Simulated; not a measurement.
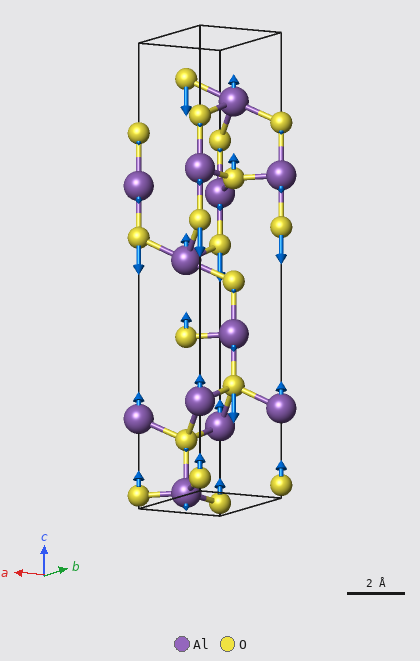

Phonons of solid Al₂O₃, space group R3m (No. 160), at the zone centre. The optical levels lie at 232 (×2), 289, 418 (×2), 431 (×2), 438, 703, 708, 863 (×2) cm⁻¹. One mode is drawn. Displacements are drawn as blue arrows; their common scale and sign are arbitrary. Style: ball-and-stick. Shown: the conventional cell (3 times the calculation's cell), from a free direction. Lengths and directions refer to the drawn axes.

The calculation used DFT r2SCAN, scalar-relativistic, plane waves, PAW. Set-up: plane-wave cutoff 500 eV; k-point mesh 12 × 12 × 12; occupations gaussian; smearing width 0.05 eV; no spin polarisation.

Frequencies are those without the non-analytic (LO–TO) term.

> Which of these frequencies is the drawn mode's?

The level at 703 cm⁻¹. This is the A₁ mode, optical level 6 of 8, counted from below, infrared- and Raman-active by symmetry. All motion is along c; the kinetic energy is shared as O 70 %, Al 30 %.

Run time: the r2SCAN phonon run behind this took 6 min of wall time on 2 threads of Intel Xeon Platinum 8259CL (Skylake/Cascade Lake), with a peak memory of 2.1 GiB. The host was shared, and the program was a development build.
